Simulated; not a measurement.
System: Al, space group Fm-3m (No. 225).

The given structure:
```xyz
2
Lattice="0.0000 -2.0240 -2.0240 -2.0240 0.0000 -2.0240 2.0240 2.0240 -4.0480" Properties=species:S:1:pos:R:3 pbc="T T T"
Al    0.0000    0.0000   -4.0480
Al    0.0000    0.0000    0.0000
```

Displacement pattern for amplitude 1 (x, y, z for each atom, in the order of the cell):
| atom | x | y | z |
| --- | --- | --- | --- |
| Al1 | −0.41 | −0.41 | −0.82 |
| Al2 | 0.41 | 0.41 | 0.82 |

Computed with an electronic-structure code: a normal mode of the cell frozen into a crystal at growing amplitude, by plane-wave density functional theory with PAW datasets, free energies less that of the undisturbed cell; scalar-relativistic. Level: PBEsol, no spin polarisation.

```csv
setting,value
wave cutoff,420 eV
k mesh,18×18×20
occupations,Gaussian
smearing width,0.15 eV
k shift,"(0, 0, 0) (mesh steps)"
start,as given
```

The points at mode amplitude −0.225, −0.075, 0.15 and 0.3 follow from computed ones by symmetry.

Predict the energy change and force along the mode against mode amplitude. The mode amplitude takes the values −0.3000, −0.2250, −0.1500, −0.0750, 0.0000, 0.0375, 0.0750, 0.1125, 0.1500, 0.1875, 0.2250, 0.2625, 0.3000 Å.

The energy rises on both sides of the starting structure, which is therefore the lowest of these points. The energy change is 149.4 meV/cell at mode amplitude −0.3000 Å and 149.4 meV/cell at 0.3000 Å; the lowest computed point is at mode amplitude 0.0000 Å (0.0 meV/cell), and no other minimum shows. The force along the mode falls from 0.90 eV/Å at mode amplitude −0.3000 Å to −0.90 eV/Å at 0.3000 Å, and changes sign near 0.000 Å. The harmonic force constant k (E = k x²/2 near the start) is 3.66 eV/Å².

```json
{"mode amplitude, largest move (Å)": "-0.3000", "energy change (meV/cell)": "149.4", "force along the mode (eV/Å)": "0.90"}
{"mode amplitude, largest move (Å)": "-0.2250", "energy change (meV/cell)": "87.7", "force along the mode (eV/Å)": "0.74"}
{"mode amplitude, largest move (Å)": "-0.1500", "energy change (meV/cell)": "40.1", "force along the mode (eV/Å)": "0.52"}
{"mode amplitude, largest move (Å)": "-0.0750", "energy change (meV/cell)": "10.2", "force along the mode (eV/Å)": "0.27"}
{"mode amplitude, largest move (Å)": "0.0000", "energy change (meV/cell)": "0.0", "force along the mode (eV/Å)": "0.00"}
{"mode amplitude, largest move (Å)": "0.0375", "energy change (meV/cell)": "2.6", "force along the mode (eV/Å)": "-0.14"}
{"mode amplitude, largest move (Å)": "0.0750", "energy change (meV/cell)": "10.2", "force along the mode (eV/Å)": "-0.27"}
{"mode amplitude, largest move (Å)": "0.1125", "energy change (meV/cell)": "22.8", "force along the mode (eV/Å)": "-0.40"}
{"mode amplitude, largest move (Å)": "0.1500", "energy change (meV/cell)": "40.1", "force along the mode (eV/Å)": "-0.52"}
{"mode amplitude, largest move (Å)": "0.1875", "energy change (meV/cell)": "61.9", "force along the mode (eV/Å)": "-0.64"}
{"mode amplitude, largest move (Å)": "0.2250", "energy change (meV/cell)": "87.7", "force along the mode (eV/Å)": "-0.74"}
{"mode amplitude, largest move (Å)": "0.2625", "energy change (meV/cell)": "117.0", "force along the mode (eV/Å)": "-0.83"}
{"mode amplitude, largest move (Å)": "0.3000", "energy change (meV/cell)": "149.4", "force along the mode (eV/Å)": "-0.90"}
```

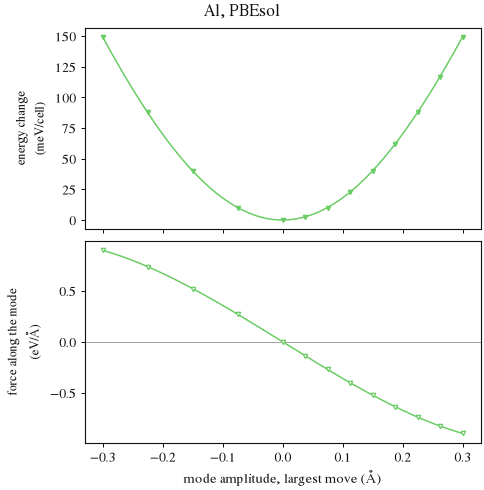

Note: reference crystal is not relaxed.

Cost: 9 of the runs behind this (PBEsol single point; inputs of 2 atoms) took 13 to 18 s of wall time each (median 14 s), on 2 threads of Arm Neoverse V1. Launch command: `dft run input.yaml --threads 2 --pin off --max-ram 5120MiB --backend cpu --events-out ev --progress --plain --runs-dir out`. The hosts were shared, so the times are rough. The program was a development build.
